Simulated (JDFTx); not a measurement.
# SbAs: geometry relaxation (part 3 of 3)

SbAs (R3m, 2 atoms in the cell); Kohn-Sham DFT of a periodic cell, r2SCAN, SG15-PBE-1.2, no spin polarisation (JDFTx 1.7.0 (patched build)); cutoff 1088.45 eV, 4×4×4 k-mesh, fermi-dirac of 0.05 eV. The structure derives from a Materials Project entry.

Geometry of the input (Å; fractional positions):
```
2.0327  1.1736  3.7166
-2.0327  1.1736  3.7166
0.0000  -2.3472  3.7166
Sb 0.7709  0.7709  0.7709
As 0.2291  0.2291  0.2291
```

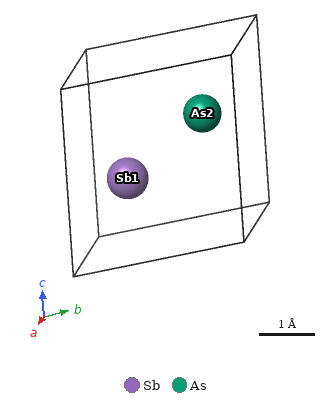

The geometry at step 5 of the log (ball-and-stick view of the reduced cell, seen at an oblique angle; atoms are numbered from 1 in the order of the input).

### What the program printed, continued
```
Setting wave functions to eigenvectors of Hamiltonian
# Lattice vectors:
R =
[      3.87924     -3.87924            0  ]
[      2.23968      2.23968     -4.47936  ]
[      6.83672      6.83672      6.83672  ]
unit cell volume = 356.396

# Strain tensor in Cartesian coordinates:
[   0.00988484            0            0  ]
[            0   0.00988484 -1.27632e-13  ]
[            0 -1.27849e-13   -0.0265725  ]

# Stress tensor in Cartesian coordinates [Eh/a0^3]:
[  3.86159e-06            0            0  ]
[            0  3.86159e-06            0  ]
[            0            0 -1.81023e-06  ]

# Ionic positions in lattice coordinates:
ion Sb   0.772469750254180   0.772469750254180   0.772469750254216 1
ion As   0.227532249745820   0.227532249745820   0.227532249745784 1

# Forces in Cartesian coordinates:
force Sb   0.000000000000000  -0.000000000000000  -0.000108465189461 1
force As   0.000000000000000  -0.000000000000000   0.000072496585570 1

# Energy components:
   Eewald =      -57.7534051381738465
       EH =       16.4605334308738414
     Eloc =      -46.6289935310244985
      Enl =      -13.8672646049371835
      Exc =       -9.1857977688427930
       KE =       34.4398971567235535
-------------------------------------
     Etot =      -76.5350304553809337
       TS =        0.0001044436894830
-------------------------------------
        F =      -76.5351348990704139

LatticeMinimize: Iter:   8  F: -76.535134899070414  |grad|_K:  3.156e-04  alpha:  1.000e+00  linmin:  3.072e-01

-------- Electronic minimization -----------
Will mix electronic and kinetic density at each iteration.
	FillingsUpdate:  mu: +0.350799173  nElectrons: 20.000000
	FillingsUpdate:  mu: +0.351601489  nElectrons: 20.000000
SCF: Cycle:  0   F: -76.535124247737457   dF: -4.471e-05   |Residual|: 1.272e-02   |deigs|: 3.942e-06
	FillingsUpdate:  mu: +0.351547931  nElectrons: 20.000000
SCF: Cycle:  1   F: -76.535133979677028   dF: -9.732e-06   |Residual|: 6.957e-03   |deigs|: 4.583e-04
	FillingsUpdate:  mu: +0.351460393  nElectrons: 20.000000
[... 5 further cycles ...]
SCF: Cycle:  7   F: -76.535135789505134   dF: -2.022e-10   |Residual|: 6.911e-06   |deigs|: 3.048e-06
	FillingsUpdate:  mu: +0.351447193  nElectrons: 20.000000
SCF: Cycle:  8   F: -76.535135789533271   dF: -2.814e-11   |Residual|: 5.876e-06   |deigs|: 7.823e-07
SCF: Converged (|Delta E|<1.000000e-09 for 2 iters).

Setting wave functions to eigenvectors of Hamiltonian
# Lattice vectors:
R =
[       3.8773      -3.8773            0  ]
[      2.23856      2.23856     -4.47712  ]
[      6.83594      6.83594      6.83594  ]
unit cell volume = 355.999

# Strain tensor in Cartesian coordinates:
[   0.00937956            0            0  ]
[            0   0.00937956 -1.28046e-13  ]
[            0 -1.28239e-13   -0.0266831  ]

# Stress tensor in Cartesian coordinates [Eh/a0^3]:
[  9.36409e-07            0            0  ]
[            0  9.36409e-07            0  ]
[            0            0 -2.97649e-06  ]

# Ionic positions in lattice coordinates:
ion Sb   0.772439589603216   0.772439589603216   0.772439589603251 1
ion As   0.227562410396784   0.227562410396784   0.227562410396749 1

# Forces in Cartesian coordinates:
force Sb   0.000000000000000  -0.000000000000000  -0.000132336453510 1
force As   0.000000000000000   0.000000000000000   0.000093625234637 1

# Energy components:
   Eewald =      -57.7753235254458630
       EH =       16.4495606391958837
     Eloc =      -46.5969130691619355
      Enl =      -13.8669965130939996
      Exc =       -9.1864254344930902
       KE =       34.4410664728917411
-------------------------------------
     Etot =      -76.5350314301072387
       TS =        0.0001043594260361
-------------------------------------
        F =      -76.5351357895332711

LatticeMinimize: Iter:   9  F: -76.535135789533271  |grad|_K:  2.284e-04  alpha:  1.000e+00  linmin: -2.665e-01

-------- Electronic minimization -----------
Will mix electronic and kinetic density at each iteration.
	FillingsUpdate:  mu: +0.351447193  nElectrons: 20.000000
	FillingsUpdate:  mu: +0.351643707  nElectrons: 20.000000
SCF: Cycle:  0   F: -76.535119427946995   dF: -5.189e-05   |Residual|: 9.235e-03   |deigs|: 4.441e-06
	FillingsUpdate:  mu: +0.351664490  nElectrons: 20.000000
SCF: Cycle:  1   F: -76.535134379973343   dF: -1.495e-05   |Residual|: 3.818e-03   |deigs|: 1.591e-04
	FillingsUpdate:  mu: +0.351653180  nElectrons: 20.000000
[... 5 further cycles ...]
SCF: Cycle:  7   F: -76.535135960761409   dF: -3.804e-10   |Residual|: 5.412e-06   |deigs|: 8.070e-07
	FillingsUpdate:  mu: +0.351632651  nElectrons: 20.000000
SCF: Cycle:  8   F: -76.535135960841671   dF: -8.026e-11   |Residual|: 2.818e-06   |deigs|: 2.800e-07
SCF: Converged (|Delta E|<1.000000e-09 for 2 iters).

Setting wave functions to eigenvectors of Hamiltonian
# Lattice vectors:
R =
[      3.87671     -3.87671            0  ]
[      2.23822      2.23822     -4.47644  ]
[      6.83578      6.83578      6.83578  ]
unit cell volume = 355.882

# Strain tensor in Cartesian coordinates:
[   0.00922649            0            0  ]
[            0   0.00922649 -1.28074e-13  ]
[            0 -1.28387e-13   -0.0267061  ]

# Stress tensor in Cartesian coordinates [Eh/a0^3]:
[  4.64036e-07            0            0  ]
[            0  4.64036e-07            0  ]
[            0            0 -2.75735e-06  ]

# Ionic positions in lattice coordinates:
ion Sb   0.772395969649775   0.772395969649775   0.772395969649809 1
ion As   0.227606030350225   0.227606030350225   0.227606030350191 1

# Forces in Cartesian coordinates:
force Sb  -0.000000000000000   0.000000000000000  -0.000035641353828 1
force As  -0.000000000000000  -0.000000000000000  -0.000001288425284 1

# Energy components:
   Eewald =      -57.7829910784111220
       EH =       16.4452542821256209
     Eloc =      -46.5850580922764621
      Enl =      -13.8669968245394895
      Exc =       -9.1865230252437762
       KE =       34.4412832851405213
-------------------------------------
     Etot =      -76.5350314532046809
       TS =        0.0001045076369885
-------------------------------------
        F =      -76.5351359608416715

LatticeMinimize: Iter:  10  F: -76.535135960841671  |grad|_K:  1.440e-04  alpha:  1.000e+00  linmin: -4.451e-02
LatticeMinimize: Converged (|Delta F|<1.000000e-06 for 2 iters).

Dumping 'run.eigStats' ...
	eMin: -0.709499 at state 6 ( [ +0.000000 +0.500000 +0.500000 ] spin 0 )
	HOMO: +0.347388 at state 2 ( [ +0.000000 +0.000000 +0.500000 ] spin 0 )
	mu  : +0.351633
	LUMO: +0.355877 at state 2 ( [ +0.000000 +0.000000 +0.500000 ] spin 0 )
	eMax: +0.800217 at state 11 ( [ +0.250000 +0.500000 -0.250000 ] spin 0 )
	HOMO-LUMO gap: +0.008490
	Optical gap  : +0.008490 at state 2 ( [ +0.000000 +0.000000 +0.500000 ] spin 0 )
Done!
```

### Trajectory as extended XYZ (Å, eV, eV/Å), 11 frames, from step=0 to step=10
```
2
Lattice="2.0327 1.1736 3.7166 -2.0327 1.1736 3.7166 0.0000 -2.3472 3.7166" Properties=species:S:1:pos:R:3:forces:R:3 step=0 energy=-2082.61344
Sb    0.0000    0.0000    8.5954    0.0000   0.0000   0.3384
As    0.0000    0.0000    2.5544    0.0000   0.0000  -0.3387
2
Lattice="2.0328 1.1736 3.7149 -2.0328 1.1736 3.7149 0.0000 -2.3473 3.7149" Properties=species:S:1:pos:R:3:forces:R:3 step=1 energy=-2082.61589
Sb    0.0000    0.0000    8.5950    0.0000   0.0000   0.2878
As    0.0000    0.0000    2.5498    0.0000   0.0000  -0.2885
2
Lattice="2.0356 1.1753 3.7031 -2.0356 1.1753 3.7031 0.0000 -2.3505 3.7031" Properties=species:S:1:pos:R:3:forces:R:3 step=2 energy=-2082.62321
Sb    0.0000    0.0000    8.5862    0.0000   0.0000   0.0163
As    0.0000    0.0000    2.5231    0.0000   0.0000  -0.0157
2
Lattice="2.0379 1.1766 3.6988 -2.0379 1.1766 3.6988 0.0000 -2.3532 3.6988" Properties=species:S:1:pos:R:3:forces:R:3 step=3 energy=-2082.62391
Sb    0.0000    0.0000    8.5774    0.0000   0.0000   0.0038
As    0.0000    0.0000    2.5191    0.0000   0.0000  -0.0029
2
Lattice="2.0436 1.1799 3.6859 -2.0436 1.1799 3.6859 0.0000 -2.3598 3.6859" Properties=species:S:1:pos:R:3:forces:R:3 step=4 energy=-2082.62524
Sb    0.0000    0.0000    8.5475    0.0000   0.0000   0.0020
As    0.0000    0.0000    2.5101    0.0000   0.0000  -0.0018
2
Lattice="2.0459 1.1812 3.6675 -2.0459 1.1812 3.6675 0.0000 -2.3624 3.6675" Properties=species:S:1:pos:R:3:forces:R:3 step=5 energy=-2082.62616
Sb    0.0000    0.0000    8.5051    0.0000   0.0000  -0.0246
As    0.0000    0.0000    2.4975    0.0000   0.0000   0.0242
2
Lattice="2.0476 1.1822 3.6564 -2.0476 1.1822 3.6564 0.0000 -2.3643 3.6564" Properties=species:S:1:pos:R:3:forces:R:3 step=6 energy=-2082.62661
Sb    0.0000    0.0000    8.4778    0.0000   0.0000  -0.0189
As    0.0000    0.0000    2.4913    0.0000   0.0000   0.0178
2
Lattice="2.0497 1.1834 3.6330 -2.0497 1.1834 3.6330 0.0000 -2.3667 3.6330" Properties=species:S:1:pos:R:3:forces:R:3 step=7 energy=-2082.62705
Sb    0.0000    0.0000    8.4221    0.0000   0.0000  -0.0337
As    0.0000    0.0000    2.4768    0.0000   0.0000   0.0321
2
Lattice="2.0528 1.1852 3.6178 -2.0528 1.1852 3.6178 0.0000 -2.3704 3.6178" Properties=species:S:1:pos:R:3:forces:R:3 step=8 energy=-2082.62712
Sb    0.0000    0.0000    8.3840    0.0000   0.0000  -0.0056
As    0.0000    0.0000    2.4695    0.0000   0.0000   0.0037
2
Lattice="2.0518 1.1846 3.6174 -2.0518 1.1846 3.6174 0.0000 -2.3692 3.6174" Properties=species:S:1:pos:R:3:forces:R:3 step=9 energy=-2082.62714
Sb    0.0000    0.0000    8.3827    0.0000   0.0000  -0.0068
As    0.0000    0.0000    2.4696    0.0000   0.0000   0.0048
2
Lattice="2.0515 1.1844 3.6173 -2.0515 1.1844 3.6173 0.0000 -2.3688 3.6173" Properties=species:S:1:pos:R:3:forces:R:3 step=10 energy=-2082.62715
Sb    0.0000    0.0000    8.3821    0.0000   0.0000  -0.0018
As    0.0000    0.0000    2.4700    0.0000   0.0000  -0.0001
```

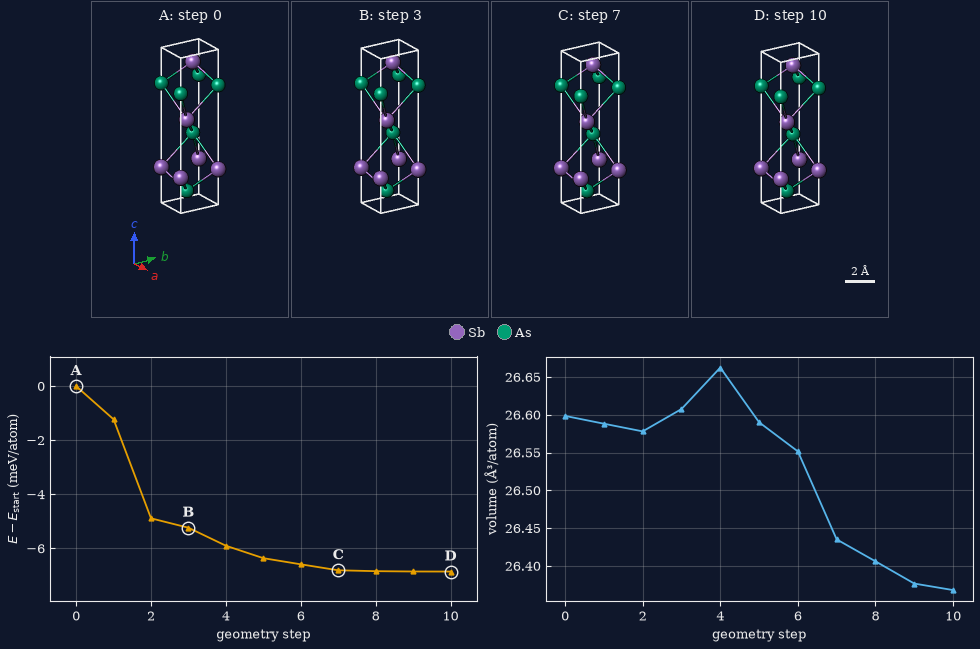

Frames of the relaxation (ball-and-stick view of the cell 3 times as large as that of the calculation, set on its symmetry axes, seen slightly off an axis) above the curves, on which the letters mark them (steps are counted from 0).

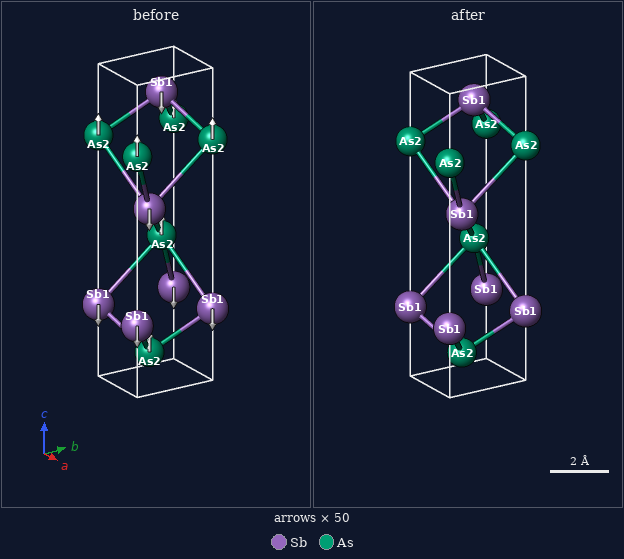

Before (left) and after (right) the relaxation, at one scale (ball-and-stick view of the cell 3 times as large as that of the calculation, set on its symmetry axes, seen slightly off an axis). The white arrows give the displacements (without the part carried along by the change of the cell), magnified 50 times. After 10 geometry steps the energy has fallen by 6.9 meV per atom. The largest force component goes from 0.34 to 0.0018 eV/Å. The largest moves relative to the cell, 0.016 Å, are those of Sb1 and As2. By element the largest moves are Sb 0.016 Å, As 0.016 Å. Cell: a = b 4.065 → 4.103 Å (+0.9 %), c 11.150 → 10.852 Å (−2.7 %). Volume −0.9 %. Among the contacts that change: Sb1–As2 2.729 → 2.713 Å. The space group stays R3m (No. 160). (Atoms are counted from 1 in the order of the input.)

### Key numbers

```json
{"quantity": "outcome", "value": "converged"}
{"quantity": "space group (tolerance 0.01 Å)", "value": "R3m (160)"}
{"quantity": "electrons treated", "value": "20"}
{"quantity": "free energy", "value": "−2082.6271 eV"}
{"quantity": "Fermi energy", "value": "9.568 eV"}
{"quantity": "gap on the k-point mesh", "value": "0.23 eV"}
{"quantity": "pressure", "value": "0.02 GPa"}
{"quantity": "final volume", "value": "52.74 Å³"}
{"quantity": "largest force (length of the vector) at the end", "value": "0.002 eV/Å"}
{"quantity": "final cell", "value": "a = 4.324 Å, b = 4.324 Å, c = 4.324 Å, α = 56.65°, β = 56.65°, γ = 56.65°"}
```

### Remarks

Points of doubt noted for this run: coarse mesh; metagga forces on grid.

Hardware used: one thread of AMD EPYC 9R14 (Zen 4). The host was shared with other jobs.
